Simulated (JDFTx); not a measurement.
# Run report: Sc, tune calculation

System: Sc (P6₃/mmc, 2 atoms in the cell).
Method: Kohn-Sham DFT of a periodic cell, PBE, PseudoDojo-SR-PBE-0.5-standard, no spin polarisation (JDFTx 1.7.0 (patched build)).

The structure derives from an entry of the Crystallography Open Database. The run did not end well.

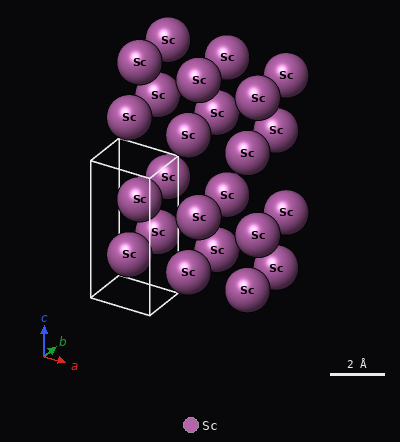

Fig. 1: The structure (spheres-only view of the cell of the calculation, repeated 3 × 2 × 2, seen slightly off an axis). An atom can appear more than once, as a periodic image.

**Input**
```
lattice \
    6.2531037464    -3.1265518732     0.0000000000 \
    0.0000000000     5.4153466968     0.0000000000 \
    0.0000000000     0.0000000000     9.9650927730
coords-type Lattice
ion Sc     0.6666666667     0.3333333333     0.7500000000 1
ion Sc     0.3333333333     0.6666666667     0.2500000000 1

ion-species pseudo/Sc.upf
elec-cutoff 39 312
elec-ex-corr gga-PBE
kpoint-folding 9 9 5
elec-smearing Fermi 0.0018374661
elec-n-bands 17
electronic-minimize nIterations 200 energyDiffThreshold 1e-09 dirUpdateScheme L-BFGS
forces-output-coords Cartesian

dump-name run.$VAR
dump End Ecomponents EigStats BandEigs Kpoints Forces Stress
```

Launch command:
```bash
jdftx -c 8 -i Sc.in -o Sc.out
```

**The program's output**
```
*************** JDFTx 1.7.0 (patched build) ***************

Input parsed successfully to the following command list (including defaults):
[... the input with its defaults ...]

---------- Setting up symmetries ----------

Found 24 point-group symmetries of the bravais lattice
Found 24 space-group symmetries with basis
Applied RMS atom displacement 3.61023e-10 bohrs to make symmetries exact.

---------- Initializing the Grid ----------
R =
[       6.2531     -3.12655            0  ]
[            0      5.41535            0  ]
[            0            0      9.96509  ]
unit cell volume = 337.445
G =
[    1.00481   0.580128         -0  ]
[          0    1.16026          0  ]
[          0         -0   0.630519  ]
Minimum fftbox size, Smin = [  52  52  80  ]
Chosen fftbox size, S = [  54  54  80  ]

---------- Initializing tighter grid for wavefunction operations ----------
R =
[       6.2531     -3.12655            0  ]
[            0      5.41535            0  ]
[            0            0      9.96509  ]
unit cell volume = 337.445
G =
[    1.00481   0.580128         -0  ]
[          0    1.16026          0  ]
[          0         -0   0.630519  ]
Minimum fftbox size, Smin = [  36  36  60  ]
Chosen fftbox size, S = [  36  36  60  ]

---------- Exchange Correlation functional ----------
Initalized PBE GGA exchange.
Initalized PBE GGA correlation.

---------- Setting up pseudopotentials ----------
Width of ionic core gaussian charges (only for fluid interactions / plotting) set to 0

Reading pseudopotential file 'pseudo/Sc.upf':
  'Sc' pseudopotential, 'PBE' functional
  Generated using ONCVPSP code by D. R. Hamann
  11 valence electrons, 4 orbitals, 6 projectors, 1001 radial grid points, with lMax = 2
    3S    l: 0   occupation:  2.0   eigenvalue: -2.022648
    3P    l: 1   occupation:  6.0   eigenvalue: -1.235680
    3D    l: 2   occupation:  1.0   eigenvalue: -0.118824
    4S    l: 0   occupation:  2.0   eigenvalue: -0.153727
  Core radius for overlap checks: 1.60 bohrs.

Initialized 1 species with 2 total atoms.

Folded 1 k-points by 9x9x5 to 405 k-points.

---------- Setting up k-points, bands, fillings ----------
Reduced to 36 k-points under symmetry.
Computing the number of bands and number of electrons
Calculating initial fillings.
nElectrons:  22.000000   nBands: 17   nStates: 36

----- Setting up reduced wavefunction bases (one per k-point) -----
average nbasis = 3924.126 , ideal nbasis = 3925.493

---------- Setting up ewald sum ----------
Optimum gaussian width for ewald sums = 2.474417 bohr.
Real space sum over 1521 unit cells with max indices [  6  6  4  ]
Reciprocal space sum over 2057 terms with max indices [  5  5  8  ]

---------- Allocating electronic variables ----------
Initializing wave functions:  linear combination of atomic orbitals
Sc pseudo-atom occupations:   s ( 2 2 )  p ( 6 )  d ( 1 )
	FillingsUpdate:  mu: +0.392900530  nElectrons: 22.000000
LCAOMinimize: Iter:   0  F: -93.4651781226003777  |grad|_K:  6.509e-04  alpha:  1.000e+00
	FillingsUpdate:  mu: +0.386072610  nElectrons: 22.000000
LCAOMinimize: Iter:   1  F: -93.4676628657937272  |grad|_K:  9.242e-06  alpha:  7.525e-01  linmin: -1.091e-01  cgtest:  7.859e-01
LCAOMinimize: Encountered beta<0, resetting CG.
	FillingsUpdate:  mu: +0.385996409  nElectrons: 22.000000
LCAOMinimize: Iter:   2  F: -93.4676633889340138  |grad|_K:  4.018e-07  alpha:  7.716e-01  linmin: -1.490e-03  cgtest:  1.096e-02
	FillingsUpdate:  mu: +0.385996305  nElectrons: 22.000000
LCAOMinimize: Iter:   3  F: -93.4676633901593306  |grad|_K:  2.909e-08  alpha:  9.574e-01  linmin:  1.093e-02  cgtest: -5.253e-02
LCAOMinimize: Converged (|Delta F|<1.000000e-06 for 2 iters).

-------- Electronic minimization -----------
	FillingsUpdate:  mu: +0.385996305  nElectrons: 22.000000
ElecMinimize: Iter:   0  F: -93.467663390159302  |grad|_K:  1.610e-04
ElecMinimize: 	Wolfe criterion not satisfied: alpha: 1  (E-E0)/|gdotd0|: 0.0262602  gdotd/gdotd0: -1.05255 (taking cubic step)
	FillingsUpdate:  mu: +0.363329240  nElectrons: 22.000000
	SubspaceRotationAdjust: set factor to 1
ElecMinimize: Iter:   1  F: -93.498052413743807  |grad|_K:  1.150e-04  alpha:  4.872e-01  linmin:  1.007e-04
ElecMinimize: 	Bad step direction: g.d > 0.
ElecMinimize: 	Undoing step.
ElecMinimize: 	Step failed: resetting history.
	FillingsUpdate:  mu: +0.363329240  nElectrons: 22.000000
	SubspaceRotationAdjust: set factor to 1.01
ElecMinimize: Iter:   2  F: -93.498052413743807  |grad|_K:  1.149e-04
ElecMinimize: 	Wolfe criterion not satisfied: alpha: 1  (E-E0)/|gdotd0|: 0.171237  gdotd/gdotd0: -1.32742 (taking cubic step)
	FillingsUpdate:  mu: +0.360900863  nElectrons: 22.000000
	SubspaceRotationAdjust: set factor to 1.04
ElecMinimize: Iter:   3  F: -93.511487136809535  |grad|_K:  9.178e-05  alpha:  4.249e-01  linmin:  1.693e-04
	FillingsUpdate:  mu: +0.348352696  nElectrons: 22.000000
	SubspaceRotationAdjust: set factor to 1.07
ElecMinimize: Iter:   4  F: -93.530371969432252  |grad|_K:  9.619e-05  alpha:  1.000e+00  linmin: -5.870e-03
ElecMinimize: 	Wolfe criterion not satisfied: alpha: 1  (E-E0)/|gdotd0|: 3.35111  gdotd/gdotd0: -8.95563 (taking cubic step)
	FillingsUpdate:  mu: +0.342756060  nElectrons: 22.000000
	SubspaceRotationAdjust: set factor to 1.08
ElecMinimize: Iter:   5  F: -93.534074661308750  |grad|_K:  1.044e-04  alpha:  1.481e-01  linmin:  7.961e-05
ElecMinimize: 	Bad step direction: g.d > 0.
ElecMinimize: 	Undoing step.
ElecMinimize: 	Step failed: resetting history.
	FillingsUpdate:  mu: +0.342756060  nElectrons: 22.000000
	SubspaceRotationAdjust: set factor to 1.1
ElecMinimize: Iter:   6  F: -93.534074661308779  |grad|_K:  1.043e-04
ElecMinimize: 	Wolfe criterion not satisfied: alpha: 1  (E-E0)/|gdotd0|: 0.607793  gdotd/gdotd0: -2.24405 (taking cubic step)
	FillingsUpdate:  mu: +0.339676803  nElectrons: 22.000000
	SubspaceRotationAdjust: set factor to 1.24
ElecMinimize: Iter:   7  F: -93.542323999623676  |grad|_K:  3.816e-05  alpha:  3.139e-01  linmin:  3.708e-04
	FillingsUpdate:  mu: +0.338824261  nElectrons: 22.000000
	SubspaceRotationAdjust: set factor to 1.37
ElecMinimize: Iter:   8  F: -93.543810292283823  |grad|_K:  3.352e-05  alpha:  1.000e+00  linmin: -3.529e-02
ElecMinimize: 	Wolfe criterion not satisfied: alpha: 1  (E-E0)/|gdotd0|: 0.376503  gdotd/gdotd0: -1.84259 (taking cubic step)
	FillingsUpdate:  mu: +0.337782934  nElectrons: 22.000000
	SubspaceRotationAdjust: set factor to 1.38
ElecMinimize: Iter:   9  F: -93.544805345975021  |grad|_K:  4.904e-05  alpha:  3.739e-01  linmin: -6.663e-05
ElecMinimize: 	Wolfe criterion not satisfied: alpha: 1  (E-E0)/|gdotd0|: 3.16526  gdotd/gdotd0: -7.76157 (taking cubic step)
	FillingsUpdate:  mu: +0.336996411  nElectrons: 22.000000
	SubspaceRotationAdjust: set factor to 1.38
[... 181 further cycles ...]
ElecMinimize: Iter: 191  F: -92.028273009393203  |grad|_K:  1.238e-03
ElecMinimize: 	Wolfe criterion not satisfied: alpha: 1  (E-E0)/|gdotd0|: 0.773455  gdotd/gdotd0: -2.79677 (taking cubic step)
	FillingsUpdate:  mu: +0.348657716  nElectrons: 22.000000
	SubspaceRotationAdjust: set factor to 2.8
ElecMinimize: Iter: 192  F: -92.975975815943670  |grad|_K:  8.541e-04  alpha:  3.052e-01  linmin:  8.578e-03
ElecMinimize: 	Bad step direction: g.d > 0.
ElecMinimize: 	Undoing step.
ElecMinimize: 	Step failed: resetting history.
	FillingsUpdate:  mu: +0.348657716  nElectrons: 22.000000
	SubspaceRotationAdjust: set factor to 3.1
ElecMinimize: Iter: 193  F: -92.975975815943656  |grad|_K:  8.996e-04
ElecMinimize: 	Wolfe criterion not satisfied: alpha: 1  (E-E0)/|gdotd0|: 0.857443  gdotd/gdotd0: -2.57535 (taking cubic step)
	FillingsUpdate:  mu: +0.327121368  nElectrons: 22.000000
	SubspaceRotationAdjust: set factor to 3.7
ElecMinimize: Iter: 194  F: -93.485224615220531  |grad|_K:  2.916e-04  alpha:  2.573e-01  linmin:  1.170e-03
ElecMinimize: 	Bad step direction: g.d > 0.
ElecMinimize: 	Undoing step.
ElecMinimize: 	Step failed: resetting history.
	FillingsUpdate:  mu: +0.327121368  nElectrons: 22.000000
	SubspaceRotationAdjust: set factor to 3.97
ElecMinimize: Iter: 195  F: -93.485224615220531  |grad|_K:  3.020e-04
ElecMinimize: 	Wolfe criterion not satisfied: alpha: 1  (E-E0)/|gdotd0|: 1.40651  gdotd/gdotd0: -3.73303 (taking cubic step)
	FillingsUpdate:  mu: +0.329603330  nElectrons: 22.000000
	SubspaceRotationAdjust: set factor to 3.18
ElecMinimize: Iter: 196  F: -93.542816283359656  |grad|_K:  8.594e-05  alpha:  2.031e-01  linmin: -1.810e-02
ElecMinimize: 	Wolfe criterion not satisfied: alpha: 1  (E-E0)/|gdotd0|: 0.80481  gdotd/gdotd0: -2.93493 (taking cubic step)
ElecMinimize: 	Wolfe criterion not satisfied: alpha: 0.306889  (E-E0)/|gdotd0|: 0.782827  gdotd/gdotd0: -4.44473 (taking cubic step)
ElecMinimize: 	Wolfe criterion not satisfied: alpha: 0.0309544  (E-E0)/|gdotd0|: 0.410683  gdotd/gdotd0: -18.703 (taking cubic step)
ElecMinimize: 	Wolfe criterion not satisfied: alpha: 0.000678569  (E-E0)/|gdotd0|: 0.0282976  gdotd/gdotd0: -21.2147 (taking cubic step)
ElecMinimize: 	Undoing step.
ElecMinimize: 	Step failed: resetting history.
	FillingsUpdate:  mu: +0.319342061  nElectrons: 22.000000
	SubspaceRotationAdjust: set factor to 1.59
ElecMinimize: Iter: 197  F: -92.038175519458548  |grad|_K:  2.382e-03  alpha:  3.218e-06
ElecMinimize: 	Wolfe criterion not satisfied: alpha: 1  (E-E0)/|gdotd0|: 0.0281837  gdotd/gdotd0: -0.0803091 (taking cubic step)
	FillingsUpdate:  mu: +0.339150606  nElectrons: 22.000000
	SubspaceRotationAdjust: set factor to 0.587
ElecMinimize: Iter: 198  F: -93.532642236023619  |grad|_K:  1.120e-04  alpha:  3.281e-01  linmin:  4.522e-02
ElecMinimize: 	Wolfe criterion not satisfied: alpha: 1  (E-E0)/|gdotd0|: 0.572312  gdotd/gdotd0: -0.378928 (taking cubic step)
ElecMinimize: 	Wolfe criterion not satisfied: alpha: 0.173741  (E-E0)/|gdotd0|: 0.221054  gdotd/gdotd0: -0.584088 (taking cubic step)
ElecMinimize: 	Wolfe criterion not satisfied: alpha: 0.0182229  (E-E0)/|gdotd0|: 0.0987853  gdotd/gdotd0: -3.33697 (taking cubic step)
ElecMinimize: 	Wolfe criterion not satisfied: alpha: 0.000629007  (E-E0)/|gdotd0|: 0.00680458  gdotd/gdotd0: 1.11077 (taking cubic step)
ElecMinimize: 	Undoing step.
ElecMinimize: 	Step failed: resetting history.
	FillingsUpdate:  mu: +0.334072144  nElectrons: 22.000000
	SubspaceRotationAdjust: set factor to 0.296
ElecMinimize: Iter: 199  F: -92.943499970130404  |grad|_K:  4.350e-04  alpha:  8.971e-06
	FillingsUpdate:  mu: +0.335971654  nElectrons: 22.000000
	SubspaceRotationAdjust: set factor to 0.257
ElecMinimize: Iter: 200  F: -93.448448921168676  |grad|_K:  1.297e-04  alpha:  1.000e+00  linmin: -3.409e-02
ElecMinimize: None of the convergence criteria satisfied after 200 iterations.
Setting wave functions to eigenvectors of Hamiltonian

# Stress tensor in Cartesian coordinates [Eh/a0^3]:
[   0.00127396            0            0  ]
[            0   0.00127396            0  ]
[            0            0  0.000747857  ]

# Ionic positions in lattice coordinates:
ion Sc   0.666666666666667   0.333333333333333   0.750000000000000 1
ion Sc   0.333333333333333   0.666666666666667   0.250000000000000 1

# Forces in Cartesian coordinates:
force Sc  -0.000000000000000  -0.000000000000000   0.000000000000000 1
force Sc   0.000000000000000   0.000000000000000   0.000000000000000 1

# Energy components:
   Eewald =      -63.2377815362983284
       EH =       21.3027246912729460
     Eloc =      -78.9023443910454461
      Enl =        4.5417997236784942
      Exc =      -16.1781413313792619
 Exc_core =        3.2395683656889660
       KE =       35.7871848217091895
-------------------------------------
     Etot =      -93.4469896563734324
       TS =        0.0014592647952372
-------------------------------------
        F =      -93.4484489211686764

IonicMinimize: Iter:   0  F: -93.448448921168676  |grad|_K:  5.577e-36
IonicMinimize: Converged (|grad|_K<1.000000e-04).

#--- Lowdin population analysis ---
# oxidation-state Sc +0.144 +0.144

Dumping 'run.eigStats' ...
	eMin: -1.478069 at state 1 ( [ +0.000000 +0.000000 +0.200000 ] spin 0 )
	HOMO: +0.395980 at state 0 ( [ +0.000000 +0.000000 +0.000000 ] spin 0 )
	mu  : +0.335972
	LUMO: +0.326734 at state 12 ( [ +0.000000 +0.444444 +0.000000 ] spin 0 )
	eMax: +0.478320 at state 12 ( [ +0.000000 +0.444444 +0.000000 ] spin 0 )
	HOMO-LUMO gap: -0.069246
	Optical gap  : +0.000016 at state 35 ( [ +0.333333 +0.333333 +0.400000 ] spin 0 )
WARNING: the last solve of the electrons (or of bands or displaced states from it) ended unconverged.
Done!
```

**Outcome**

| quantity | value |
| --- | --- |
| outcome | not converged |
| space group (tolerance 0.01 Å) | P6₃/mmc (194) |
| electrons treated | 22 |
| free energy | −2542.8618 eV |
| Fermi energy | 9.142 eV |
| gap on the k-point mesh | none (metallic) |
| pressure | −32.32 GPa |
| largest force (length of the vector) | under 0.001 eV/Å |
| hardware | 8 threads of Arm Neoverse N1, 90 GiB of memory available, host not shared |
| wall time | 18 min (CPU time 56 min) |
| peak memory | 1.3 GiB |

The run did not converge. Its last values aren't those of a finished run. Further notes kept with the run: electrons: none of the convergence criteria satisfied. Notes on the run: WARNING: the last solve of the electrons (or of bands or displaced states from it) ended unconverged. Points of doubt noted for this run: minimiser may end high.
